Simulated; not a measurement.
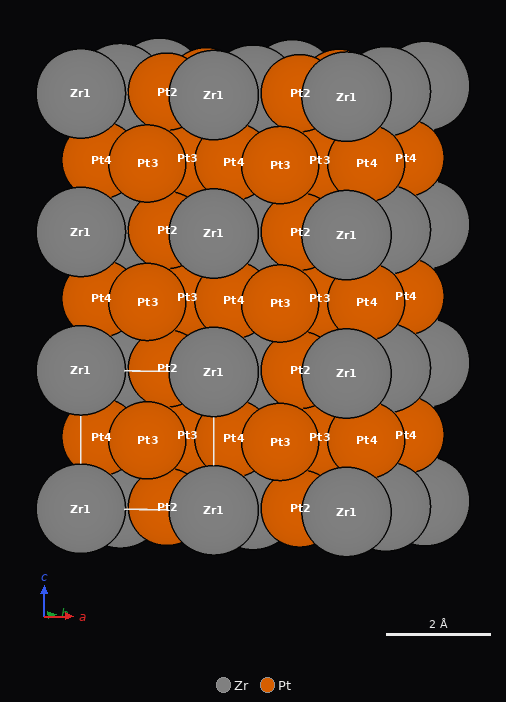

The input geometry of run A (spheres-only view of the cell of the calculation, repeated 2 × 2 × 3, seen at an oblique angle; atoms are numbered from 1 in the order of the input).

# Mending a single-point calculation on ZrPt$_{3}$

System: ZrPt$_{3}$ (Pm-3m, 4 atoms in the cell).
Method of run A: DFT, PBEsol, plane waves, PAW, no spin polarisation.

The structure was made by swapping elements on the sites of another compound; it need not be a known phase. Some settings of this run were made unusual or wrong on purpose. Text and figures count atoms from 1; the logs count them from 0 in places.

**The input, run A**
```yaml
crystal:
  lattice:
    - [2.66760458, 0.0, 0.0]
    - [0.0, 2.66760458, 0.0]
    - [0.0, 0.0, 2.66760458]
  atoms:
    - { symbol: Zr, position: [0.0, 0.0, 0.0] }
    - { symbol: Pt, position: [0.5, 0.5, 0.0] }
    - { symbol: Pt, position: [0.5, 0.0, 0.5] }
    - { symbol: Pt, position: [0.0, 0.5, 0.5] }
basis:
  ecutwfc: 420
kpoints:
  mp_grid: { grid: [12, 12, 12] }
hamiltonian:
  xc: pbesol
scf:
  occupations: { method: gaussian, width: 0.1 }
  max_iter: 80
output:
  forces: true
  eigenvalues: true
  stress: true
```

Launched with:
```bash
dft run input.yaml --threads 1 --pin off --max-ram 1331MiB --backend cpu --events-out ev --progress --plain --runs-dir out
```

Hardware: 1 thread of an x86-64 CPU, shared host.

**Output, shortened to warnings, some set-up lines, iterations and results (run A)**
```
Basis set: ecut = 420 eV, 365 PW (Γ), exchange–correlation on 36×36×36 points (8 copies of the dense FFT grid, shifted against one another)
Symmetry: 48 space group operations
k-points: 84 of 1728
Initial density: superposition of atomic densities (neutral atoms: chi_scale 0, normalization atom), corrected by the library's trained network
[...]
SCF iter   1: F=—  HF=-41054.000849 eV  |F-HF|=—  |Δ(HF+E_count)|=         —  Δρ=5.63e-1  dr2=1.65e1  ethr=1.77e-3  ⟨swp⟩=10.1  Hψ=19016  notcnv=0  defer=35
SCF iter   2: F=—  HF=-41058.282907 eV  |F-HF|=—  |Δ(HF+E_count)|=    4.28e0  Δρ=2.99e-1  dr2=4.07e0  ethr=1.77e-3  ⟨swp⟩=3.3  Hψ=7872  notcnv=0  defer=170
SCF iter   3: F=—  HF=-41061.567482 eV  |F-HF|=—  |Δ(HF+E_count)|=    3.28e0  Δρ=4.27e-2  dr2=1.32e-1  ethr=1.77e-3  ⟨swp⟩=3.6  Hψ=7169  notcnv=0  defer=176
SCF iter   4: F=—  HF=-41061.514903 eV  |F-HF|=—  |Δ(HF+E_count)|=   5.26e-2  Δρ=6.47e-3  dr2=3.51e-3  ethr=1.99e-4  ⟨swp⟩=2.4  Hψ=5534  notcnv=0  defer=175
SCF iter   5: F=—  HF=-41061.514220 eV  |F-HF|=—  |Δ(HF+E_count)|=   6.83e-4  Δρ=1.08e-3  dr2=8.61e-5  ethr=5.32e-6  ⟨swp⟩=2.0  Hψ=5946  notcnv=0  defer=175
SCF iter   6: F=—  HF=-41061.514201 eV  |F-HF|=—  |Δ(HF+E_count)|=   1.91e-5  Δρ=9.55e-5  dr2=9.78e-7  ethr=1.31e-7  ⟨swp⟩=2.1  Hψ=5761  notcnv=0  defer=175
SCF iter   7: F=-41061.514201 eV  HF=-41061.514201 eV  |F-HF|=3.27e-9  |Δ(HF+E_count)|=   2.36e-7  Δρ=8.96e-6  dr2=5.76e-9  ethr=1.52e-10  ⟨swp⟩=15.4  Hψ=19010  notcnv=0
SCF 1 converged in 7 iterations: F = -41061.514201 eV  dr2 = 5.76e-9
SCF converged after 7 iterations
Free energy (F): -41061.514201 eV
Harris-Foulkes:  -41061.514201 eV  (|F-HF|=3.27e-9)
Internal energy: -41061.509735 eV  (E = F + TS)
E sigma→0 (E₀):  -41061.511968 eV
Entropy (-TS):   -0.004465 eV (-1.116 meV/atom)
Fermi energy:    84.444585 eV
--- Per-component energies (eV) ---
  E_band       = 2844.497510
  E_kinetic    = 2873.726112
  E_local      = 281.604807  (includes V_loc(G=0)·N_el)
  E_nonlocal   = 861.503177
  E_hartree    = 600.513117
  E_xc         = -1072.777359
  E_vxc        = -1269.137138  (∫ρ·V_xc dr)
  E_paw        = -30966.997062  (= ΣΔE_a)
  E_vpaw       = -1104.226446  (= ΣTr[D̂ρ^β])
  E_aug_tail   = 0.000526  (compensation charges beyond the density's cutoff)
  E_ewald      = -13640.109718
  E_core_change = 1.026664  (= ΣΔE_core)
  E_smearing   = -0.004465  (= −TS)
  E_closure    = 0.000000  (closes the sum)
  Σ components = -41061.514201   (vs F -41061.514201, Δ=0.00e0)
--- Forces (eV/Å), atoms counted from 1 ---
  atom   1  Zr    -0.00000000    -0.00000000    -0.00000000
  atom   2  Pt     0.00000000     0.00000000    -0.00000000
  atom   3  Pt     0.00000000    -0.00000000    -0.00000000
  atom   4  Pt     0.00000000    -0.00000000    -0.00000000
  max |Σ_I F_I| component: 1.59e-28 eV/Å
--- Stress (GPa, compression-positive) ---
     4693.365122       0.000000       0.000000
       -0.000000    4693.365122       0.000000
        0.000000       0.000000    4693.365122
  P = ⅓ Tr σ = 4693.3651 GPa (46933.651 kbar)
```

What went wrong, and how is the input to be mended?

The input was spoiled on purpose: a lattice far too small (`crystal.lattice`). The atoms are squeezed together and the pressure is enormous. The program still converged; that alone doesn't make its numbers results for the intended system.

A run of the same system that converges differs from this input as follows (lines with − go, lines with + come):
```diff
-    - [2.66760458, 0.0, 0.0]
-    - [0.0, 2.66760458, 0.0]
-    - [0.0, 0.0, 2.66760458]
+    - [3.8108636927, 0.0, 0.0]
+    - [0.0, 3.8108636927, 0.0]
+    - [0.0, 0.0, 3.8108636927]
-  max_iter: 80
```

**Output, shortened to warnings, some set-up lines, iterations and results (run B)**
```
Basis set: ecut = 420 eV, 1045 PW (Γ), exchange–correlation on 54×54×54 points (8 copies of the dense FFT grid, shifted against one another)
Symmetry: 48 space group operations
k-points: 84 of 1728
Initial density: superposition of atomic densities (neutral atoms: chi_scale 0, normalization atom), corrected by the library's trained network
[...]
SCF iter   1: F=—  HF=-41283.166612 eV  |F-HF|=—  |Δ(HF+E_count)|=         —  Δρ=8.31e-3  dr2=6.15e-2  ethr=1.77e-3  ⟨swp⟩=5.8  Hψ=11909  notcnv=0
SCF iter   2: F=—  HF=-41283.158070 eV  |F-HF|=—  |Δ(HF+E_count)|=   8.54e-3  Δρ=4.81e-3  dr2=2.26e-2  ethr=9.32e-5  ⟨swp⟩=1.0  Hψ=4034  notcnv=0
SCF iter   3: F=—  HF=-41283.152042 eV  |F-HF|=—  |Δ(HF+E_count)|=   6.03e-3  Δρ=5.68e-4  dr2=1.45e-4  ethr=3.43e-5  ⟨swp⟩=2.0  Hψ=4631  notcnv=0
SCF iter   4: F=—  HF=-41283.152018 eV  |F-HF|=—  |Δ(HF+E_count)|=   2.34e-5  Δρ=8.60e-5  dr2=1.71e-6  ethr=2.20e-7  ⟨swp⟩=2.0  Hψ=4669  notcnv=0
SCF iter   5: F=—  HF=-41283.152023 eV  |F-HF|=—  |Δ(HF+E_count)|=   4.50e-6  Δρ=1.81e-5  dr2=8.17e-8  ethr=2.58e-9  ⟨swp⟩=2.6  Hψ=5477  notcnv=0
SCF iter   6: F=-41283.152023 eV  HF=-41283.152023 eV  |F-HF|=0.00e0  |Δ(HF+E_count)|=   6.40e-9  Δρ=1.82e-6  dr2=7.21e-10  ethr=1.24e-10  ⟨swp⟩=6.6  Hψ=12506  notcnv=0
SCF 1 converged in 6 iterations: F = -41283.152023 eV  dr2 = 7.21e-10
SCF converged after 6 iterations
Free energy (F): -41283.152023 eV
Harris-Foulkes:  -41283.152023 eV  (|F-HF|=0.00e0)
Internal energy: -41283.150365 eV  (E = F + TS)
E sigma→0 (E₀):  -41283.151194 eV
Entropy (-TS):   -0.001657 eV (-0.414 meV/atom)
Fermi energy:    26.786367 eV
--- Per-component energies (eV) ---
  E_band       = -248.874528
  E_kinetic    = 2279.830467
  E_local      = -4651.750326  (includes V_loc(G=0)·N_el)
  E_nonlocal   = 687.208309
  E_hartree    = 1755.316031
  E_xc         = -955.620618
  E_vxc        = -1116.238379  (∫ρ·V_xc dr)
  E_paw        = -30851.084646  (= ΣΔE_a)
  E_vpaw       = -958.558039  (= ΣTr[D̂ρ^β])
  E_aug_tail   = 0.000538  (compensation charges beyond the density's cutoff)
  E_ewald      = -9548.076785
  E_core_change = 1.026664  (= ΣΔE_core)
  E_smearing   = -0.001657  (= −TS)
  E_closure    = -0.000000  (closes the sum)
  Σ components = -41283.152023   (vs F -41283.152023, Δ=0.00e0)
--- Forces (eV/Å), atoms counted from 1 ---
  atom   1  Zr    -0.00000000     0.00000000     0.00000000
  atom   2  Pt    -0.00000000     0.00000000    -0.00000000
  atom   3  Pt     0.00000000    -0.00000000     0.00000000
  atom   4  Pt     0.00000000    -0.00000000     0.00000000
  max |Σ_I F_I| component: 8.39e-29 eV/Å
--- Stress (GPa, compression-positive) ---
       50.629135      -0.000000      -0.000000
       -0.000000      50.629135      -0.000000
        0.000000       0.000000      50.629135
  P = ⅓ Tr σ = 50.6291 GPa (506.291 kbar)
```

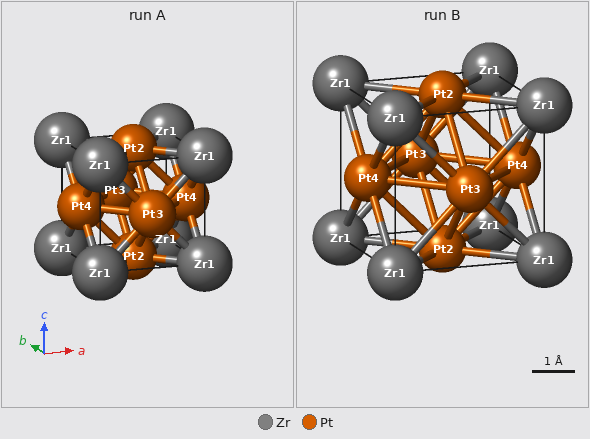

The two input geometries at one scale (ball-and-stick view of the cell of the calculation, seen slightly off an axis). No atom moves by more than 0.005 Å relative to the cell. The drawn cell changes as follows: a = b = c 2.668 → 3.811 Å (+42.9 %); the volume changes by +191.5 %. Among the contacts that change: Zr1–Pt2 1.886 → 2.695 Å, Pt2–Pt3 1.886 → 2.695 Å.

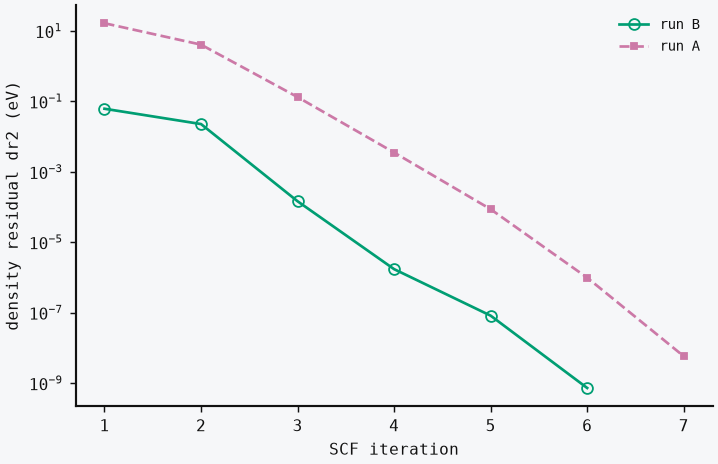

Convergence of the two runs: density residual dr2 against the SCF iteration. Run B takes 6 iterations in all, and run A takes 7.

**The two runs side by side**

| quantity | run A | run B |
| --- | --- | --- |
| outcome | converged | converged |
| free energy per atom (eV) | −10265.3786 | −10320.7880 |
| energy per atom, smearing taken to zero (eV) | −10265.3780 | −10320.7878 |
| gap on the mesh (eV) | 0.00 | 0.00 |
| pressure (GPa) | 4693.37 | 50.63 |
| volume per atom (Å³) | 4.75 | 13.84 |
| largest force (eV/Å) | 0.000 | 0.000 |
| SCF iterations | 7 | 6 |
| irreducible k-points | 84 | 84 |
| plane waves at Γ | 365 | 1045 |
| wall time (shared host) | 2.5 s | 4.3 s |

With the same functional and potentials, run B lies 55409.5 meV per atom lower. The pressure goes from 4693.37 to 50.63 GPa. The volume per atom goes from 4.75 to 13.84 Å³. The SCF takes 6 iterations against 7. The plane waves at Γ go from 365 to 1045.

Notes on run B: Spin–orbit coupling is left out, which matters for Pt. The cell is under a pressure of 51 GPa at this level, so it is not at its volume of zero pressure.
